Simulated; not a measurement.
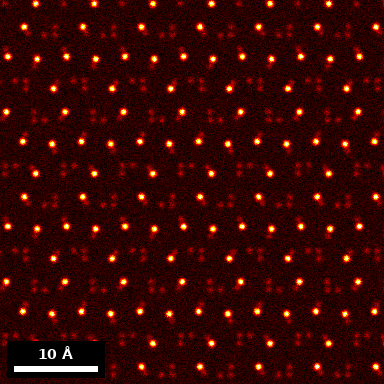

Z-contrast image of a crystal. Simulation: incoherent imaging, intensity Z^1.7 per atom, probe width 0.54 Å, thin sample. The display is stretched by a gamma of 0.8; percentages refer to the linear signal. Shot noise was added.

Q: Give the net of the columns and its spacings.

A: The pattern repeats on a rectangular net of 7.0 × 20.4 Å.

Q: Which plane group does this projection have?

A: p2gg: glide lines in two perpendicular directions and twofold points, no mirror.

The crystal is Cs₂S₅ (P2_12_12_1, No. 19) seen along [010]. Structure: coordinates from a relaxation with DFT PBE, scalar-relativistic, plane waves, PAW.

Timing: the PBE cell relaxation behind this (28 atoms in its input) took 12 min of wall time on 4 threads of Intel Xeon Platinum 8559C (Emerald Rapids), with a peak memory of 3.6 GiB. The host was shared, and the program was a development build.
